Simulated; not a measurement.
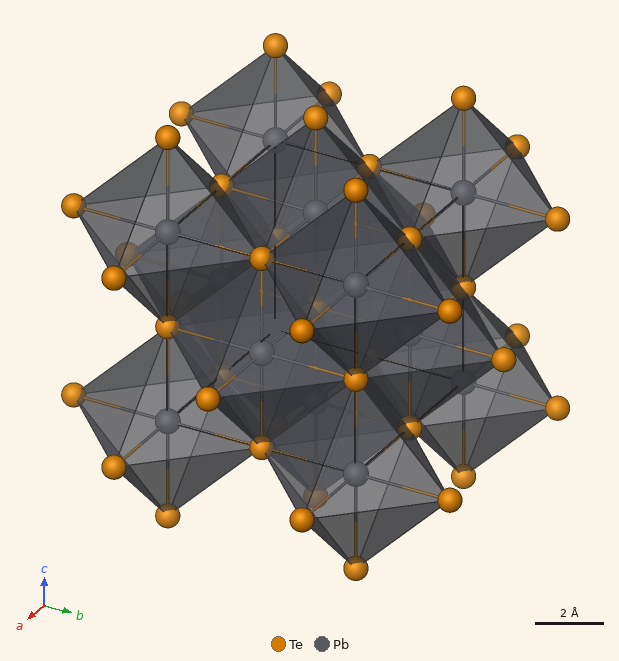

An orthographic polyhedral view of the structure, from a general direction. The conventional unit cell is outlined; an atom on or near a face, edge or corner is repeated at each equivalent position. Some atoms of the next cells are drawn as well. Cell: a = 6.454 Å, b = 6.454 Å, c = 6.454 Å, α = 90.00°, β = 90.00°, γ = 90.00°.

Summary of the structure:

- Formula: TePb.
- The space group is Fm-3m (No. 225); the lattice is face-centred cubic.
- Its structure type: rock salt (NaCl type).
- The cell holds 8 atoms (4 Te, 4 Pb), Z = 4.
- The polyhedra are PbTe6 octahedra; they share corners and edges.
- The neighbours of Te are six Pb in an octahedral arrangement at about 3.2 Å. About every Pb there are six Te in an octahedral arrangement at about 3.2 Å.
- The bonds build a three-dimensional framework.

Its origin is a structure as deposited in the Crystallography Open Database. Earlier steps of the study may have refined or changed the cell and positions. A calculation with the program used it as input.

Timing: the PBE single point behind this (16 atoms in its input) took 6.2 s of wall time on 4 threads (processor not recorded). Command: `dft run input.yaml --threads 4 --pin off --max-ram 5120MiB --backend cpu --events-out ev --progress --plain --runs-dir out`. The program was a development build.
